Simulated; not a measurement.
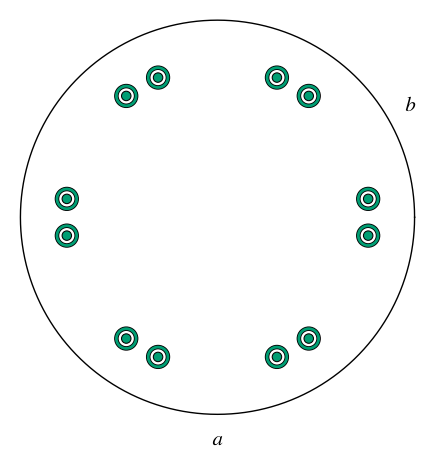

Stereographic projection: filled dots lie in the upper hemisphere, open rings in the lower. The c axis points at the viewer. The poles are all faces of one general form. Computed from the symmetry operations of a computed or model structure of composition Co, which need not be its known form.

**Which point group is this?**

6/mmm (D6h), order 24, hexagonal system: one sixfold axis, six twofold axes, seven mirror planes, an inversion centre.

**Which physical properties does it allow?**

It is centrosymmetric, so neither piezoelectric nor pyroelectric; it is not chiral.

Cost: the PBE cell relaxation behind this needed 2.6 min of wall time on one thread of Arm Neoverse V2. Shared host; development build.
